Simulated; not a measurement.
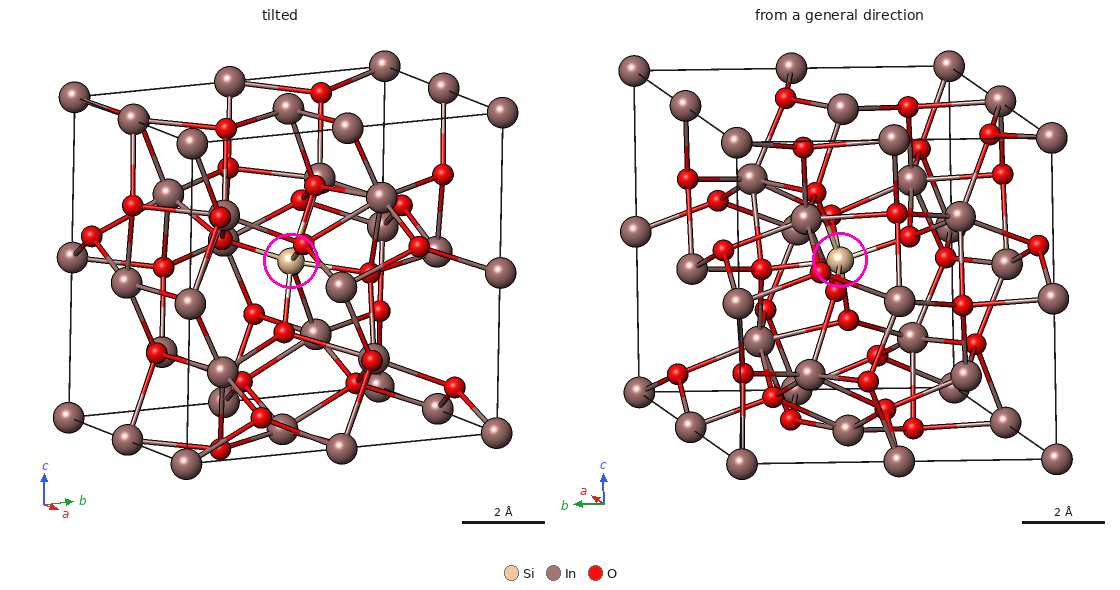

Structure drawing (ball-and-stick), viewed slightly off an axis and from a general direction. The wireframe shows the supercell. The host is In$_{2}$O$_{3}$, in a cell of 40 sites, and the cell is neutral. A ring marks the defect's site.

> Identify the point defect.

Silicon on an indium site (a substitutional impurity). It is bonded to six O in a distorted octahedral arrangement at about 1.8 to 2.0 Å.

Level of theory and settings: DFT PBEsol, scalar-relativistic, plane waves, PAW, a 420 eV plane-wave basis, Brillouin-zone sampling on a 2×2×2 mesh, Gaussian smearing of 0.02 eV, collinear spins.

> Does the defective cell carry a moment?

No net moment in this solution.

The atoms were relaxed in the host's cell with DFT PBEsol, scalar-relativistic, plane waves, PAW.

Timing: a run of the PBEsol relaxation behind this (40 atoms in its input) took 4 min on 8 threads of Arm Neoverse V1, with a peak memory of 2.3 GiB. The machine was shared with other jobs. The program was a development build.
